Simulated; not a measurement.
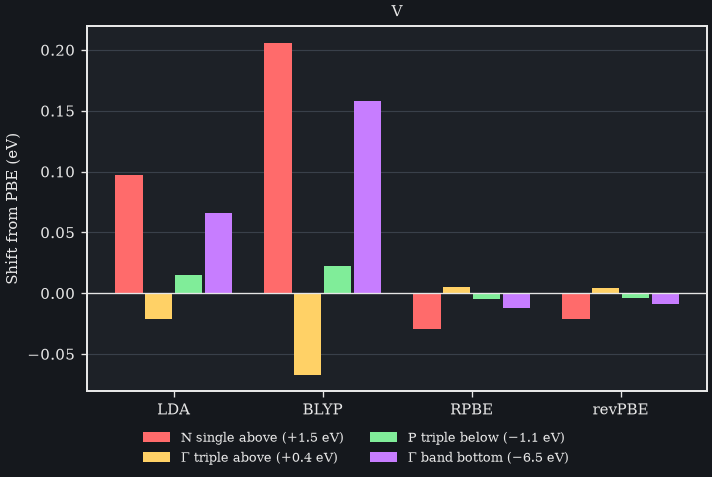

Levels near the Fermi level of bcc V, space group Im-3m, 1 atom in the primitive cell (cubic a = 3.029 Å), a metal, by five methods on one cell, as shifts from PBE. Each level is counted from the Fermi level of its run and named by k point, degeneracy (spin aside) and side; the legend gives its PBE energy; the band bottom is the lowest valence level above the core-like shells. The cell is at −5 GPa in PBE.

Q: Which method departs most from PBE, and how?

A: BLYP: it moves N single above by +0.21 eV, Γ triple above by −0.07 eV, P triple below by +0.02 eV and Γ band bottom by +0.16 eV. At these levels the other methods stay within 0.10 eV of PBE.

Q: How does the occupied bandwidth compare?

A: The Fermi level lies 6.46 eV (LDA), 6.36 eV (BLYP), 6.52 eV (PBE), 6.53 eV (RPBE) and 6.53 eV (revPBE) above the band bottom.

| method | N single above (eV) | Γ triple above (eV) | P triple below (eV) | Γ band bottom (eV) |
| --- | --- | --- | --- | --- |
| LDA | 1.63 | 0.39 | −1.07 | −6.46 |
| BLYP | 1.74 | 0.35 | −1.06 | −6.36 |
| PBE | 1.53 | 0.41 | −1.08 | −6.52 |
| RPBE | 1.50 | 0.42 | −1.09 | −6.53 |
| revPBE | 1.51 | 0.42 | −1.09 | −6.53 |

Settings. LDA: all-electron LAPW, 12×12×12 k mesh, Fermi-Dirac smearing of 0.05 eV. BLYP: all-electron LAPW, 12×12×12 k mesh, Fermi-Dirac smearing of 0.05 eV. PBE: all-electron LAPW, 12×12×12 k mesh, Fermi-Dirac smearing of 0.05 eV. RPBE: all-electron LAPW, 12×12×12 k mesh, Fermi-Dirac smearing of 0.05 eV. revPBE: all-electron LAPW, 12×12×12 k mesh, Fermi-Dirac smearing of 0.05 eV. No run carries moments or holds spin-orbit coupling.

The k mesh is thin for a metal, so its Fermi level is uncertain. The Fermi levels are those of this mesh and smearing.

Wall time of the runs: BLYP band structure, 6 s; PBE band structure, 6.4 s; RPBE band structure, 7.9 s; revPBE band structure, 9 s; LDA single point, 20 s. They ran on 2 threads of various Arm Neoverse and Intel Xeon processors. Launch command: `dft run input.yaml --threads 2 --pin off --max-ram 6144MiB --backend cpu --events-out ev --progress --plain --runs-dir out`. This isn't a like-for-like benchmark. The hosts were shared, so the times are rough. The program was a development build.
